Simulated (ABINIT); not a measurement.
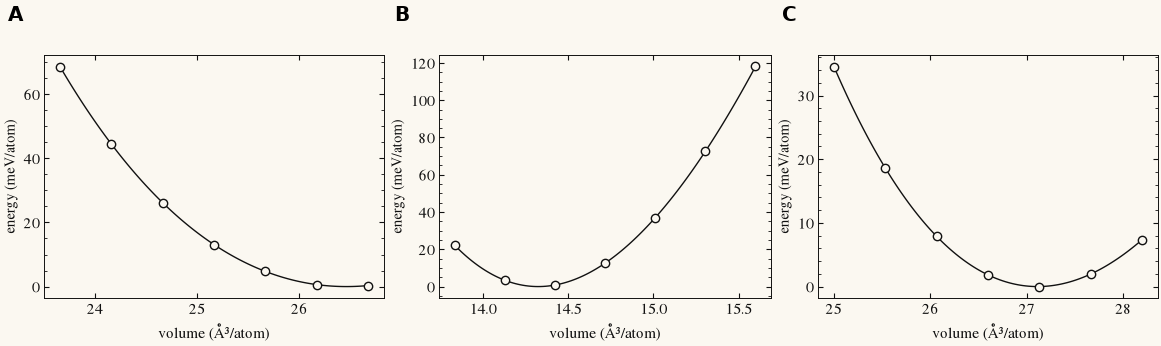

Each panel shows the energy against volume for one of these solids: InP, F-43m (No. 216); Os, Fm-3m (No. 225); SbAs, R3m (No. 160).

Method: plane-wave DFT, no spin polarisation; energies at scaled volumes of the given cell, shape and fractions fixed, counted from the fit's minimum, third-order Birch-Murnaghan fit (ABINIT 10.8.3). Level: PBE.

Match the panels to the solids.

Answer. A is InP (energy from 0.31 meV/atom to 68.65 meV/atom, V0 26.46 Å³/atom, B0 60.2 GPa); B is Os (energy from 1 meV/atom to 118 meV/atom, V0 14.32 Å³/atom, B0 395 GPa); C is SbAs (energy from 0.00 meV/atom to 34.55 meV/atom, V0 27.11 Å³/atom, B0 58.5 GPa).

For InP, limits of the calculation: pressures at fixed basis lie under the slope of the energies.

For Os, limits of the calculation: pressures at fixed basis lie under the slope of the energies.

For SbAs, limits of the calculation: pressures at fixed basis lie under the slope of the energies; the atomic fractions, and in a volume scan the shape, are frozen while scaling, which makes layered, chain and framework solids too stiff.

Timing: 3 timed runs behind this (PBE equation of state) took 16 s to 8.3 min of wall time each, on one thread of various Arm Neoverse and Intel Xeon processors. Launch command: `abinit run.abi > log 2>&1`. The hosts were shared with other jobs.
